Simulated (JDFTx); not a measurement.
## Run report: BaLiF3, geometry relaxation (part 2 of 2)

The same run, continued: BaLiF3 (Pm-3m, 5 atoms in the cell); Kohn-Sham DFT of a periodic cell, r2SCAN, SG15-PBE-1.2, no spin polarisation (JDFTx 1.7.0 (patched build)); cutoff 1360.57 eV, 3×3×3 k-mesh, fermi-dirac of 0.05 eV. The structure derives from a Materials Project entry.

Geometry of the input (Å; fractional positions):
```
3.9886  0.0000  0.0000
0.0000  3.9886  0.0000
0.0000  0.0000  3.9886
Ba 0.0000  0.0000  0.0000
F  0.5000  0.0000  0.5000
F  0.5000  0.5000  0.0000
F  0.0000  0.5000  0.5000
Li 0.5000  0.5000  0.5000
```

**Log, continued**
```
-------- Electronic minimization -----------
Will mix electronic and kinetic density at each iteration.
	FillingsUpdate:  mu: +0.218250539  nElectrons: 34.000000
	FillingsUpdate:  mu: +0.219311582  nElectrons: 34.000000
SCF: Cycle:  0   F: -105.024285015276320   dF: -2.350e-06   |Residual|: 2.436e-02   |deigs|: 1.198e-06
	FillingsUpdate:  mu: +0.218587028  nElectrons: 34.000000
SCF: Cycle:  1   F: -105.024295357576705   dF: -1.034e-05   |Residual|: 5.668e-03   |deigs|: 4.934e-04
	FillingsUpdate:  mu: +0.218533687  nElectrons: 34.000000
[... 5 further cycles ...]
SCF: Cycle:  7   F: -105.024296083968650   dF: -9.486e-11   |Residual|: 5.844e-05   |deigs|: 1.333e-06
	FillingsUpdate:  mu: +0.218631893  nElectrons: 34.000000
SCF: Cycle:  8   F: -105.024296084155182   dF: -1.865e-10   |Residual|: 8.829e-06   |deigs|: 2.392e-06
SCF: Converged (|Delta E|<1.000000e-09 for 2 iters).

Setting wave functions to eigenvectors of Hamiltonian
# Lattice vectors:
R =
[      7.53375            0            0  ]
[            0      7.53375            0  ]
[            0            0      7.53375  ]
unit cell volume = 427.596

# Strain tensor in Cartesian coordinates:
[ -0.000474299            0            0  ]
[            0 -0.000474299            0  ]
[            0            0 -0.000474299  ]

# Stress tensor in Cartesian coordinates [Eh/a0^3]:
[  1.72613e-05            0            0  ]
[            0  1.72613e-05            0  ]
[            0            0  1.72613e-05  ]

# Ionic positions in cartesian coordinates:
ion Ba   0.000000000029986   0.000000000029986   0.000000000029986 1
ion F   3.766875988510604   0.000000000029986   3.766875988510604 1
ion F   3.766875988510604   3.766875988510604   0.000000000029986 1
ion F   0.000000000029986   3.766875988510604   3.766875988510604 1
ion Li   3.766875988510604   3.766875988510604   3.766875988510604 1

# Forces in Cartesian coordinates:
force Ba   0.000000000000000  -0.000000000000000  -0.000000000000000 1
force F  -0.000000000000000  -0.000000000000000  -0.000000000000000 1
force F  -0.000000000000000   0.000000000000000  -0.000000000000000 1
force F   0.000000000000000  -0.000000000000000   0.000000000000000 1
force Li  -0.000000000000000  -0.000000000000000   0.000000000000000 1

# Energy components:
   Eewald =      -79.8056639355186661
       EH =       25.6330835707118680
     Eloc =      -81.4711995791792560
      Enl =       -8.8778663680630956
      Exc =      -19.5959676400609624
       KE =       59.0933178679549229
-------------------------------------
     Etot =     -105.0242960841551820
       TS =        0.0000000000000001
-------------------------------------
        F =     -105.0242960841551820

LatticeMinimize: Iter:   1  F: -105.024296084155182  |grad|_K:  1.696e-03  alpha:  3.000e+00  linmin: -1.000e+00

-------- Electronic minimization -----------
Will mix electronic and kinetic density at each iteration.
	FillingsUpdate:  mu: +0.218631893  nElectrons: 34.000000
	FillingsUpdate:  mu: +0.225855836  nElectrons: 34.000000
SCF: Cycle:  0   F: -105.023858562410396   dF: -1.602e-04   |Residual|: 1.677e-01   |deigs|: 2.393e-05
	FillingsUpdate:  mu: +0.220967853  nElectrons: 34.000000
SCF: Cycle:  1   F: -105.024307557894502   dF: -4.490e-04   |Residual|: 2.566e-02   |deigs|: 3.324e-03
	FillingsUpdate:  mu: +0.220993709  nElectrons: 34.000000
[... 8 further cycles ...]
SCF: Cycle: 10   F: -105.024319723172965   dF: -4.185e-10   |Residual|: 2.192e-05   |deigs|: 5.475e-07
	FillingsUpdate:  mu: +0.221246158  nElectrons: 34.000000
SCF: Cycle: 11   F: -105.024319723409931   dF: -2.370e-10   |Residual|: 1.848e-05   |deigs|: 5.646e-07
SCF: Converged (|Delta E|<1.000000e-09 for 2 iters).

Setting wave functions to eigenvectors of Hamiltonian
# Lattice vectors:
R =
[      7.51757            0            0  ]
[            0      7.51757            0  ]
[            0            0      7.51757  ]
unit cell volume = 424.847

# Strain tensor in Cartesian coordinates:
[  -0.00262101            0            0  ]
[            0  -0.00262101            0  ]
[            0            0  -0.00262101  ]

# Stress tensor in Cartesian coordinates [Eh/a0^3]:
[ -1.27477e-07            0            0  ]
[            0 -1.27477e-07            0  ]
[            0            0 -1.27477e-07  ]

# Ionic positions in cartesian coordinates:
ion Ba   0.000000000029922   0.000000000029922   0.000000000029922 1
ion F   3.758785741787595   0.000000000029922   3.758785741787595 1
ion F   3.758785741787595   3.758785741787595   0.000000000029922 1
ion F   0.000000000029922   3.758785741787595   3.758785741787595 1
ion Li   3.758785741787595   3.758785741787595   3.758785741787595 1

# Forces in Cartesian coordinates:
force Ba   0.000000000000000   0.000000000000000   0.000000000000000 1
force F   0.000000000000000  -0.000000000000000  -0.000000000000000 1
force F   0.000000000000000   0.000000000000000   0.000000000000000 1
force F   0.000000000000000  -0.000000000000000   0.000000000000000 1
force Li  -0.000000000000000  -0.000000000000000   0.000000000000000 1

# Energy components:
   Eewald =      -79.9774341707709624
       EH =       25.5490254693540670
     Eloc =      -81.2252859788990662
      Enl =       -8.8804819945698927
      Exc =      -19.6013348821176514
       KE =       59.1111918335935655
-------------------------------------
     Etot =     -105.0243197234099313
       TS =        0.0000000000000001
-------------------------------------
        F =     -105.0243197234099313

LatticeMinimize: Iter:   2  F: -105.024319723409931  |grad|_K:  1.245e-05  alpha:  1.000e+00  linmin:  1.000e+00

-------- Electronic minimization -----------
Will mix electronic and kinetic density at each iteration.
	FillingsUpdate:  mu: +0.221246158  nElectrons: 34.000000
	FillingsUpdate:  mu: +0.221195953  nElectrons: 34.000000
SCF: Cycle:  0   F: -105.024319700633612   dF: -5.861e-09   |Residual|: 1.150e-03   |deigs|: 4.951e-07
	FillingsUpdate:  mu: +0.221230017  nElectrons: 34.000000
SCF: Cycle:  1   F: -105.024319723568468   dF: -2.293e-08   |Residual|: 2.730e-04   |deigs|: 2.316e-05
	FillingsUpdate:  mu: +0.221232722  nElectrons: 34.000000
SCF: Cycle:  2   F: -105.024319724866061   dF: -1.298e-09   |Residual|: 5.063e-05   |deigs|: 3.550e-06
	FillingsUpdate:  mu: +0.221228963  nElectrons: 34.000000
SCF: Cycle:  3   F: -105.024319725243345   dF: -3.773e-10   |Residual|: 2.408e-05   |deigs|: 2.975e-06
	FillingsUpdate:  mu: +0.221227515  nElectrons: 34.000000
SCF: Cycle:  4   F: -105.024319725296778   dF: -5.343e-11   |Residual|: 1.061e-05   |deigs|: 1.246e-06
SCF: Converged (|Delta E|<1.000000e-09 for 2 iters).

Setting wave functions to eigenvectors of Hamiltonian
# Lattice vectors:
R =
[      7.51769            0            0  ]
[            0      7.51769            0  ]
[            0            0      7.51769  ]
unit cell volume = 424.866

# Strain tensor in Cartesian coordinates:
[  -0.00260593            0            0  ]
[            0  -0.00260593            0  ]
[            0            0  -0.00260593  ]

# Stress tensor in Cartesian coordinates [Eh/a0^3]:
[  8.36823e-09            0            0  ]
[            0  8.36823e-09            0  ]
[            0            0  8.36823e-09  ]

# Ionic positions in cartesian coordinates:
ion Ba   0.000000000029922   0.000000000029922   0.000000000029922 1
ion F   3.758842573250512   0.000000000029922   3.758842573250512 1
ion F   3.758842573250512   3.758842573250512   0.000000000029922 1
ion F   0.000000000029922   3.758842573250512   3.758842573250512 1
ion Li   3.758842573250512   3.758842573250512   3.758842573250512 1

# Forces in Cartesian coordinates:
force Ba   0.000000000000000  -0.000000000000000  -0.000000000000000 1
force F  -0.000000000000000  -0.000000000000000   0.000000000000000 1
force F   0.000000000000000  -0.000000000000000  -0.000000000000000 1
force F   0.000000000000000   0.000000000000000   0.000000000000000 1
force Li  -0.000000000000000  -0.000000000000000  -0.000000000000000 1

# Energy components:
   Eewald =      -79.9762249595593033
       EH =       25.5496201582423481
     Eloc =      -81.2270232007222006
      Enl =       -8.8804734661862383
      Exc =      -19.6012976170893829
       KE =       59.1110793600180102
-------------------------------------
     Etot =     -105.0243197252967775
       TS =        0.0000000000000001
-------------------------------------
        F =     -105.0243197252967775

LatticeMinimize: Iter:   3  F: -105.024319725296778  |grad|_K:  8.170e-07  alpha:  1.000e+00  linmin:  1.000e+00

-------- Electronic minimization -----------
Will mix electronic and kinetic density at each iteration.
	FillingsUpdate:  mu: +0.221227515  nElectrons: 34.000000
	FillingsUpdate:  mu: +0.221231582  nElectrons: 34.000000
SCF: Cycle:  0   F: -105.024319725160964   dF: -2.520e-11   |Residual|: 1.464e-05   |deigs|: 3.801e-07
	FillingsUpdate:  mu: +0.221230773  nElectrons: 34.000000
SCF: Cycle:  1   F: -105.024319725231791   dF: -7.083e-11   |Residual|: 6.990e-05   |deigs|: 9.242e-07
SCF: Converged (|Delta E|<1.000000e-09 for 2 iters).

Setting wave functions to eigenvectors of Hamiltonian
LatticeMinimize: 	Wolfe criterion not satisfied: alpha: 1  (E-E0)/|gdotd0|: 6.85823  gdotd/gdotd0: -21.5622 (taking cubic step)

-------- Electronic minimization -----------
Will mix electronic and kinetic density at each iteration.
	FillingsUpdate:  mu: +0.221230773  nElectrons: 34.000000
	FillingsUpdate:  mu: +0.221223811  nElectrons: 34.000000
SCF: Cycle:  0   F: -105.024319725143712   dF: -5.583e-11   |Residual|: 2.671e-05   |deigs|: 3.539e-07
	FillingsUpdate:  mu: +0.221225301  nElectrons: 34.000000
SCF: Cycle:  1   F: -105.024319725175815   dF: -3.210e-11   |Residual|: 8.857e-05   |deigs|: 1.222e-06
SCF: Converged (|Delta E|<1.000000e-09 for 2 iters).

Setting wave functions to eigenvectors of Hamiltonian
LatticeMinimize: 	Wolfe criterion not satisfied: alpha: 0.176804  (E-E0)/|gdotd0|: 12.7656  gdotd/gdotd0: 25.3701 (taking cubic step)

-------- Electronic minimization -----------
Will mix electronic and kinetic density at each iteration.
	FillingsUpdate:  mu: +0.221225301  nElectrons: 34.000000
	FillingsUpdate:  mu: +0.221231759  nElectrons: 34.000000
SCF: Cycle:  0   F: -105.024319725250308   dF: -4.285e-11   |Residual|: 2.748e-05   |deigs|: 3.316e-07
	FillingsUpdate:  mu: +0.221230259  nElectrons: 34.000000
SCF: Cycle:  1   F: -105.024319725241924   dF: +8.384e-12   |Residual|: 5.457e-05   |deigs|: 1.218e-06
	FillingsUpdate:  mu: +0.221232447  nElectrons: 34.000000
SCF: Cycle:  2   F: -105.024319724941108   dF: +3.008e-10   |Residual|: 1.153e-04   |deigs|: 1.679e-06
	FillingsUpdate:  mu: +0.221230065  nElectrons: 34.000000
SCF: Cycle:  3   F: -105.024319725221076   dF: -2.800e-10   |Residual|: 6.267e-05   |deigs|: 1.666e-06
	FillingsUpdate:  mu: +0.221228654  nElectrons: 34.000000
SCF: Cycle:  4   F: -105.024319725316445   dF: -9.537e-11   |Residual|: 2.149e-05   |deigs|: 1.016e-06
SCF: Converged (|Delta E|<1.000000e-09 for 2 iters).

Setting wave functions to eigenvectors of Hamiltonian
# Lattice vectors:
R =
[      7.51769            0            0  ]
[            0      7.51769            0  ]
[            0            0      7.51769  ]
unit cell volume = 424.866

# Strain tensor in Cartesian coordinates:
[  -0.00260593            0            0  ]
[            0  -0.00260593            0  ]
[            0            0  -0.00260593  ]

# Stress tensor in Cartesian coordinates [Eh/a0^3]:
[ -8.06779e-08            0            0  ]
[            0 -8.06779e-08            0  ]
[            0            0 -8.06779e-08  ]

# Ionic positions in cartesian coordinates:
ion Ba   0.000000000029922   0.000000000029922   0.000000000029922 1
ion F   3.758842572035410   0.000000000029922   3.758842572035410 1
ion F   3.758842572035410   3.758842572035410   0.000000000029922 1
ion F   0.000000000029922   3.758842572035410   3.758842572035410 1
ion Li   3.758842572035410   3.758842572035410   3.758842572035410 1

# Forces in Cartesian coordinates:
force Ba   0.000000000000000   0.000000000000000   0.000000000000000 1
force F  -0.000000000000000   0.000000000000000  -0.000000000000000 1
force F  -0.000000000000000   0.000000000000000  -0.000000000000000 1
force F  -0.000000000000000  -0.000000000000000   0.000000000000000 1
force Li   0.000000000000000  -0.000000000000000   0.000000000000000 1

# Energy components:
   Eewald =      -79.9762249854135092
       EH =       25.5495745250857418
     Eloc =      -81.2269426918865065
      Enl =       -8.8804555897829598
      Exc =      -19.6012875379868454
       KE =       59.1110165546676569
-------------------------------------
     Etot =     -105.0243197253164453
       TS =        0.0000000000000001
-------------------------------------
        F =     -105.0243197253164453

LatticeMinimize: Iter:   4  F: -105.024319725316445  |grad|_K:  7.877e-06  alpha:  3.631e-04  linmin:  1.000e+00
LatticeMinimize: Converged (|Delta F|<1.000000e-06 for 2 iters).

Dumping 'run.eigStats' ...
	eMin: -1.363425 at state 0 ( [ +0.000000 +0.000000 +0.000000 ] spin 0 )
	HOMO: +0.161030 at state 0 ( [ +0.000000 +0.000000 +0.000000 ] spin 0 )
	mu  : +0.221229
	LUMO: +0.435085 at state 0 ( [ +0.000000 +0.000000 +0.000000 ] spin 0 )
	eMax: +0.747289 at state 0 ( [ +0.000000 +0.000000 +0.000000 ] spin 0 )
	HOMO-LUMO gap: +0.274055
	Optical gap  : +0.274055 at state 0 ( [ +0.000000 +0.000000 +0.000000 ] spin 0 )
Done!
```

**Trajectory as extended XYZ (Å, eV, eV/Å), 5 frames, from step=0 to step=4**
```
5
Lattice="3.9886 0.0000 0.0000 0.0000 3.9886 0.0000 0.0000 0.0000 3.9886" Properties=species:S:1:pos:R:3:forces:R:3 step=0 energy=-2857.85637
Ba    0.0000    0.0000    0.0000    0.0000   0.0000   0.0000
F     1.9943    0.0000    1.9943    0.0000   0.0000   0.0000
F     1.9943    1.9943    0.0000    0.0000   0.0000   0.0000
F     0.0000    1.9943    1.9943    0.0000   0.0000   0.0000
Li    1.9943    1.9943    1.9943    0.0000   0.0000   0.0000
5
Lattice="3.9867 0.0000 0.0000 0.0000 3.9867 0.0000 0.0000 0.0000 3.9867" Properties=species:S:1:pos:R:3:forces:R:3 step=1 energy=-2857.85669
Ba    0.0000    0.0000    0.0000    0.0000   0.0000   0.0000
F     1.9933    0.0000    1.9933    0.0000   0.0000   0.0000
F     1.9933    1.9933    0.0000    0.0000   0.0000   0.0000
F     0.0000    1.9933    1.9933    0.0000   0.0000   0.0000
Li    1.9933    1.9933    1.9933    0.0000   0.0000   0.0000
5
Lattice="3.9781 0.0000 0.0000 0.0000 3.9781 0.0000 0.0000 0.0000 3.9781" Properties=species:S:1:pos:R:3:forces:R:3 step=2 energy=-2857.85733
Ba    0.0000    0.0000    0.0000    0.0000   0.0000   0.0000
F     1.9891    0.0000    1.9891    0.0000   0.0000   0.0000
F     1.9891    1.9891    0.0000    0.0000   0.0000   0.0000
F     0.0000    1.9891    1.9891    0.0000   0.0000   0.0000
Li    1.9891    1.9891    1.9891    0.0000   0.0000   0.0000
5
Lattice="3.9782 0.0000 0.0000 0.0000 3.9782 0.0000 0.0000 0.0000 3.9782" Properties=species:S:1:pos:R:3:forces:R:3 step=3 energy=-2857.85733
Ba    0.0000    0.0000    0.0000    0.0000   0.0000   0.0000
F     1.9891    0.0000    1.9891    0.0000   0.0000   0.0000
F     1.9891    1.9891    0.0000    0.0000   0.0000   0.0000
F     0.0000    1.9891    1.9891    0.0000   0.0000   0.0000
Li    1.9891    1.9891    1.9891    0.0000   0.0000   0.0000
5
Lattice="3.9782 0.0000 0.0000 0.0000 3.9782 0.0000 0.0000 0.0000 3.9782" Properties=species:S:1:pos:R:3:forces:R:3 step=4 energy=-2857.85733
Ba    0.0000    0.0000    0.0000    0.0000   0.0000   0.0000
F     1.9891    0.0000    1.9891    0.0000   0.0000   0.0000
F     1.9891    1.9891    0.0000    0.0000   0.0000   0.0000
F     0.0000    1.9891    1.9891    0.0000   0.0000   0.0000
Li    1.9891    1.9891    1.9891    0.0000   0.0000   0.0000
```

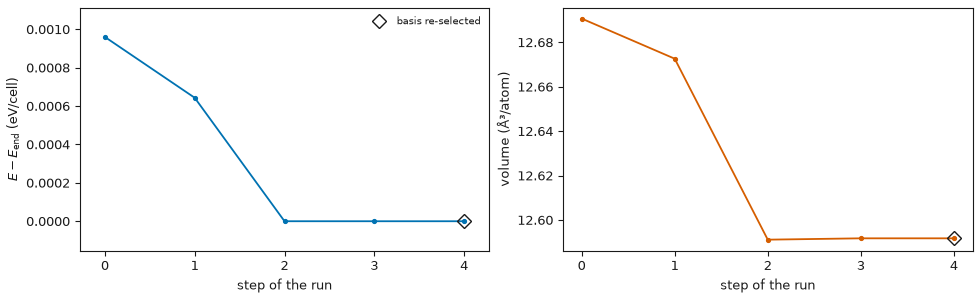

Fig. 1: Progress of the relaxation, step by step (steps are counted from 0). After 3 geometry steps the energy has fallen by 1.0 meV per cell of the calculation. All forces vanish by symmetry, so only the cell relaxes. The atoms keep their places relative to the cell (all moves are under 0.005 Å). Cell: a = b = c 3.989 → 3.978 Å (−0.3 %). Volume −0.8 %. Distances before and after: Ba1–F2 2.820 → 2.813 Å, F2–Li5 1.994 → 1.989 Å. The space group stays Pm-3m (No. 221). (Atoms are counted from 1 in the order of the input.)

The command was `jdftx -c 2 -i BaLiF3.in -o BaLiF3.out`.
